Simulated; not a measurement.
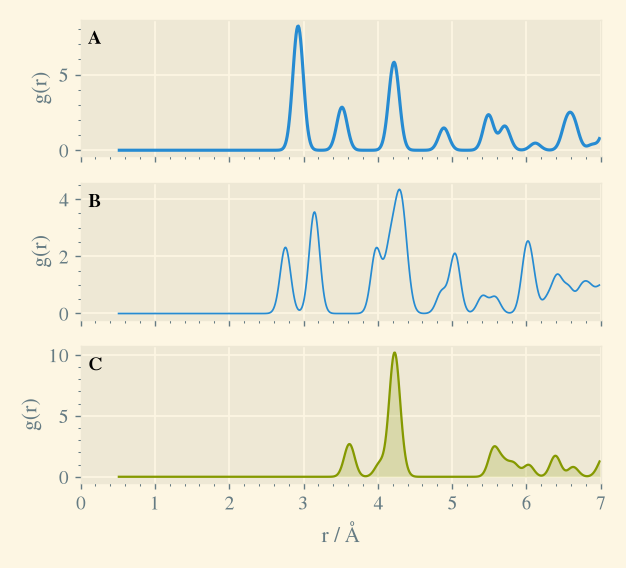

Element-resolved g(r), computed from the atomic positions of TeI, each distance broadened by a Gaussian of σ = 0.07 Å. Structure used: a calculation's input based on an entry of the Crystallography Open Database (the cell may be rescaled by a few per cent).

```
I Te
1.0
    15.49670    0.00000    0.00000
     0.00000    4.21291    0.00000
    -7.45688    0.00000    9.51353
I Te
8 8
Direct
  0.65374 0.00000 0.18251
  0.34626 0.00000 0.81749
  0.11073 0.00000 0.44839
  0.88927 0.00000 0.55161
  0.15374 0.50000 0.18251
  0.84626 0.50000 0.81749
  0.61073 0.50000 0.44839
  0.38927 0.50000 0.55161
  0.92917 0.00000 0.16817
  0.07083 0.00000 0.83183
  0.80659 0.50000 0.18592
  0.19341 0.50000 0.81408
  0.42917 0.50000 0.16817
  0.57083 0.50000 0.83183
  0.30659 0.00000 0.18592
  0.69341 0.00000 0.81408
```

Q: The panels are unlabelled. Name the pair for each.

A: panel A is Te–Te (first distance 2.93 Å); panel B is I–Te (first distance 2.76 Å); panel C is I–I (first distance 3.62 Å).

Q: Tabulate the first and second shells, merging distances less than 0.12 Å apart and averaging over sites.

A:
```json
{"pair": "Te–Te", "first shell (Å)": "2.93", "neighbours in it": "2 Te per Te", "second shell (Å)": "3.52", "neighbours in the second": "1"}
{"pair": "I–Te", "first shell (Å)": "2.76", "neighbours in it": "0.5 Te per I", "second shell (Å)": "3.15", "neighbours in the second": "1"}
{"pair": "I–I", "first shell (Å)": "3.62", "neighbours in it": "1 I per I", "second shell (Å)": "4.03", "neighbours in the second": "0.5"}
```

The calculation behind this (8 atoms in its input) took 7.7 min of wall time on 2 threads of Arm Neoverse V2, with a peak memory of 0.87 GiB. Launch command: `dft run input.yaml --threads 2 --pin off --max-ram 2560MiB --backend cpu --events-out ev --progress --plain --runs-dir out`. The host was shared, and the program was a development build.
